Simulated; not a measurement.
# Calculations on Na18AsP5 and related structures

### Relaxation

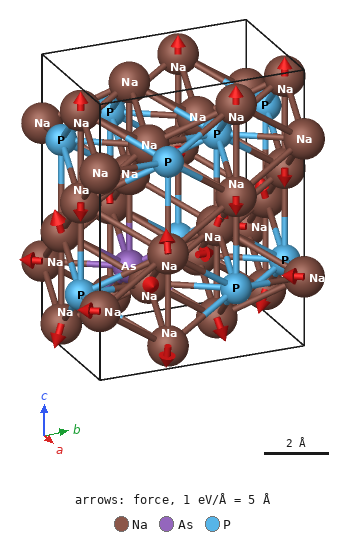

Starting geometry of a defect cell of composition Na$_{18}$AsP$_{5}$ with the computed forces as red arrows. A ball-and-stick model of the cell of the calculation, seen slightly off an axis.

Method: DFT, PBE, plane-wave PAW, default files, scalar-relativistic. Set-up: plane-wave cutoff 420 eV; k-point mesh 3 × 3 × 2; occupations fermi dirac; smearing width 0.01 eV; no spin polarisation; atoms relaxed in a fixed cell; force threshold 0.03 eV/Å; at most 40 steps.

Q: What follows when this structure is relaxed?

A: It isn't relaxed: the largest force vector, on Na atoms, is 0.16 eV/Å. The atoms end up moving mostly along the starting forces (cosine between the two patterns 0.99). Over 2 geometry steps the energy falls by 36.4 meV per cell of the calculation. Largest force component: 0.15 eV/Å at the start, 0.0042 eV/Å at the end. The largest moves, 0.041 Å, are those of Na atoms. By element the largest moves are Na 0.041 Å, P 0.002 Å. As stays in place. The cell stays as it was. Some distances before and after: Na–Na 2.938 → 3.020 Å, Na–P 2.929 → 2.889 Å, Na–Na 3.229 → 3.268 Å, As–Na 2.875 → 2.914 Å. Cost: 2.7 min on 1 thread of Intel(R) Xeon(R) Processor @ 2.50GHz (Skylake/Cascade Lake), on a shared host, peak memory 1.1 GiB.

### Relaxation

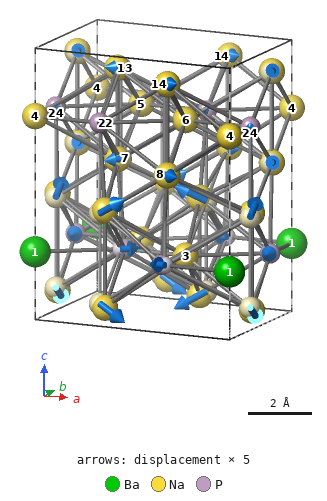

A relaxation of a defect cell of composition BaNa₁₇P₆. The starting structure is drawn faded, the final one solid; blue arrows show the displacements, magnified 5 times.

Style: ball-and-stick. Shown: the cell of the calculation, slightly off an axis.

These are results of DFT, PBE, plane-wave PAW, default files, scalar-relativistic, not measurements.

Input file:
```yaml
crystal:
  lattice:
    - [7.4700022662, 4.3128078193, 0.0]
    - [-7.4700022662, 4.3128078193, 0.0]
    - [0.0, 0.0, 8.797]
  atoms:
    - { symbol: Ba, position: [0.0, 0.0, 0.25], spin: 1.0 }
    - { symbol: Na, position: [0.3333333333, 0.6666666667, 0.25] }
    - { symbol: Na, position: [0.6666666667, 0.3333333333, 0.25] }
    - { symbol: Na, position: [0.0, 0.0, 0.75] }
    - { symbol: Na, position: [0.3333333333, 0.6666666667, 0.75] }
    - { symbol: Na, position: [0.6666666667, 0.3333333333, 0.75] }
    - { symbol: Na, position: [0.3333333333, 0.3333333334, 0.583] }
    - { symbol: Na, position: [0.6666666667, 0.0, 0.583] }
    - { symbol: Na, position: [0.0, 0.6666666667, 0.583] }
    - { symbol: Na, position: [0.3333333333, 1.0, 0.083] }
    - { symbol: Na, position: [0.6666666667, 0.6666666666, 0.083] }
    - { symbol: Na, position: [0.0, 0.3333333333, 0.083] }
    - { symbol: Na, position: [0.3333333333, 0.3333333334, 0.917] }
    - { symbol: Na, position: [0.6666666667, 0.0, 0.917] }
    - { symbol: Na, position: [0.0, 0.6666666667, 0.917] }
    - { symbol: Na, position: [0.3333333333, 1.0, 0.417] }
    - { symbol: Na, position: [0.6666666667, 0.6666666666, 0.417] }
    - { symbol: Na, position: [0.0, 0.3333333333, 0.417] }
    - { symbol: P, position: [0.3333333333, 0.3333333334, 0.25] }
    - { symbol: P, position: [0.6666666667, 0.0, 0.25] }
    - { symbol: P, position: [0.0, 0.6666666667, 0.25] }
    - { symbol: P, position: [0.3333333333, 1.0, 0.75] }
    - { symbol: P, position: [0.6666666667, 0.6666666666, 0.75] }
    - { symbol: P, position: [0.0, 0.3333333333, 0.75] }
magnetization:
  spin_polarized: true
kpoints:
  mp_grid: { grid: [3, 3, 2] }
scf:
  occupations: { method: fermi_dirac, width: 0.01 }
hamiltonian:
  xc: pbe
  pseudopotentials: { kind: paw }
output:
  forces: true
  stress: true
  populations: true
  efg:
    quadrupole_moments_barn: { Ba: 0.236, Na: 0.104 }
    contact_densities: true
relax:
  f_tol: 0.03
  max_steps: 40
```

Launched with:
```bash
dft run input.yaml --threads 1 --pin off --max-ram 3072MiB --backend cpu --events-out ev --progress --plain --runs-dir out
```

**Atoms of which element are displaced furthest, and by how much?**

Sodium: up to 0.25 Å, against 0.14 Å for phosphorus.

**Describe the change and its energy.**

After 4 geometry steps the energy has fallen by 0.507 eV per cell of the calculation. Largest force component: 0.9 eV/Å at the start, 0.03 eV/Å at the end. The largest moves, 0.25 Å, are those of Na10, Na11, Na12, Na16, Na17 and Na18. Na16 goes along [2 0 1]. Largest moves by element: Na 0.25 Å, P 0.14 Å. Ba stays in place. The cell stays as it was. Among the contacts that change: Na10–P20 3.229 → 2.969 Å, Ba1–Na10 3.229 → 3.475 Å, Na10–Na16 2.938 → 3.154 Å, Na10–P19 3.229 → 3.439 Å.

### Defect

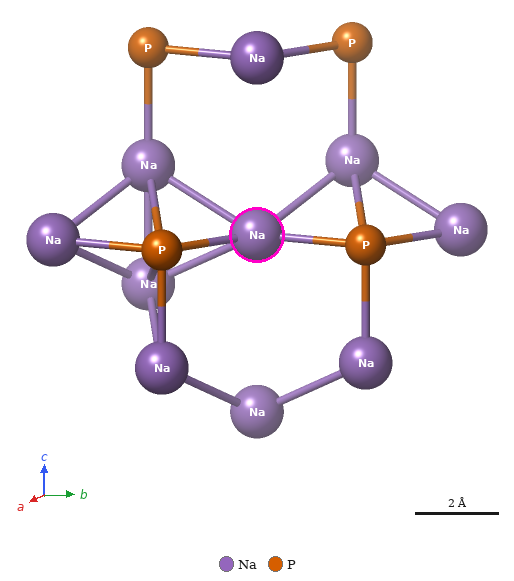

Perfect Na₃P. A ball-and-stick model of the atoms within 6.0 Å of one point, in a slice 3.4 Å thick across the line of sight, seen slightly off an axis.

Method: DFT, PBE, plane-wave PAW, default files, scalar-relativistic. Set-up: plane-wave cutoff 420 eV; k-point mesh 3 × 3 × 2; occupations fermi dirac; smearing width 0.01 eV; collinear spin. The axes drawn are those of the host's conventional cell.

A sodium atom is replaced by barium at the ringed place, in charge state 0. The supercell has 24 sites, and the atoms are relaxed at the host's cell.

How do the neighbours respond?

Answer. In the host the Na atom has 3 P at 2.88 Å, 6 Na at 3.23 Å; the Ba atom ends with 3 P at 3.01 Å, 6 Na at 3.48 Å. Of the host's atoms, a sodium atom moves furthest from its site, by 0.25 Å. The cell's net moment is 0.22 μB. Relaxing the atoms from the host's sites lowers the energy by 0.51 eV.

The relaxed defect, seen from the same direction:

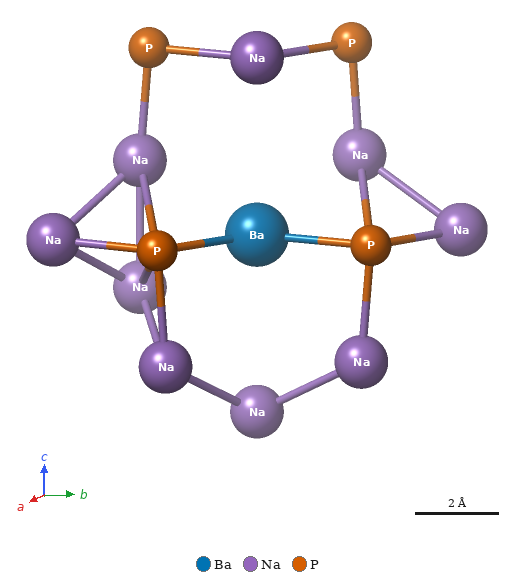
